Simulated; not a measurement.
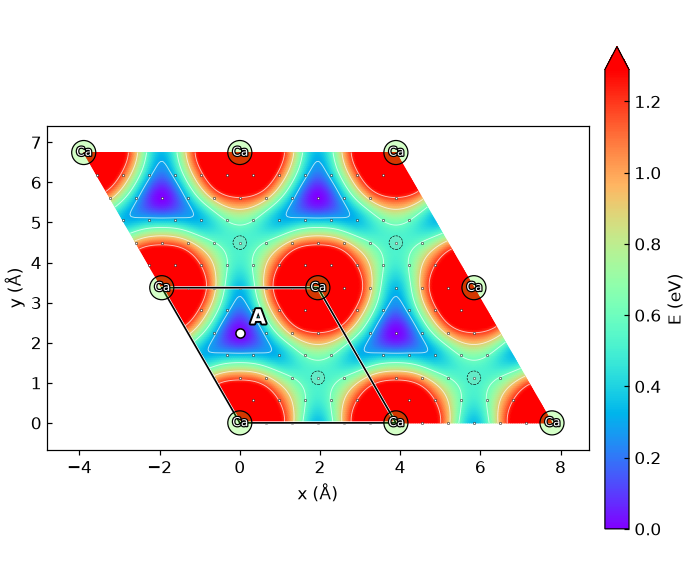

F on a CaSi₂(001) slab cut from the P-3m1 phase (6 atoms of substrate and one adsorbate in a 1 × 1 cell). One F atom a 1 × 1 cell is placed over a mesh of places on the rigid (0 0 1) surface, and only its height is relaxed. Places are given modulo a cell vector. The map is drawn in real space over the plane of the surface. The scan uses a 6 × 6 grid. Energies: eV, counted from the lowest grid point. With one adsorbate in each 1 × 1 cell, its nearest image is 3.9 Å away, so neighbouring adsorbates interact. Method: DFT PBE, scalar-relativistic, plane waves, PAW.

The picture shows a smooth colour map with a few white contour lines, dots at the grid points, labelled circles for the atoms of the top layer and small ones for the second layer, the outline of one cell of the 2 × 2 shown, one colour for all values above the top of the scale, the point A. Between grid points the surface is interpolated.

Q: What is the easiest way out of the well at A, and how high is the barrier?

A: The easiest path leads from the well at a threefold hollow over a third-layer Si atom, (2/6, 4/6) of the cell vectors to its copy one period on. Its highest point lies about 0.52 eV above the bottom of the first well on the interpolated surface, at about (0.63, 0.26) of the cell vectors. This is the barrier on the constrained surface; relaxing the other coordinates would change it.

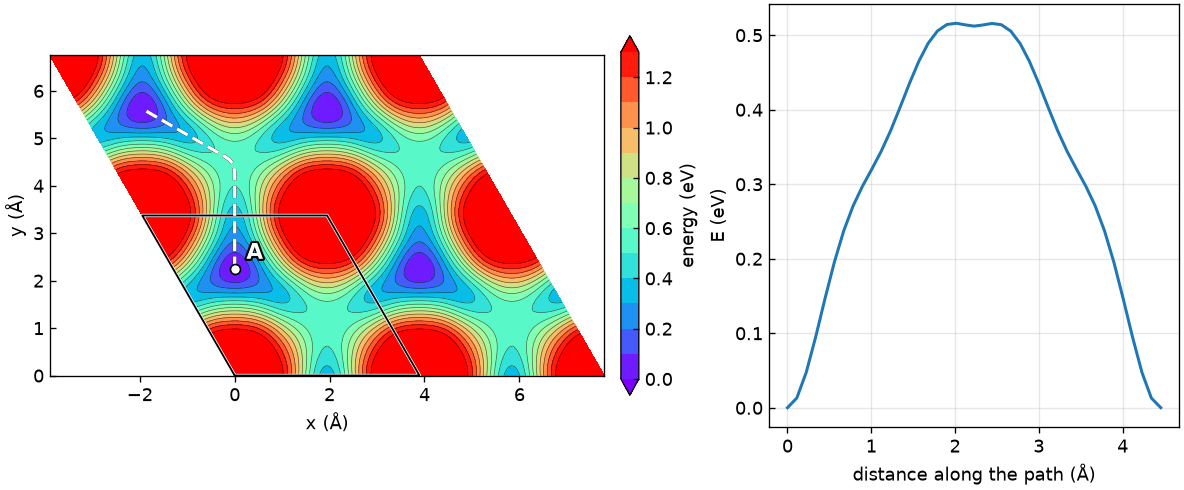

In the figure: filled contours, a line along the lowest path, the outline of one cell of the 2 × 2 shown, one colour for all values above the top of the scale, the energy along the path at the right. Between grid points the surface is interpolated.
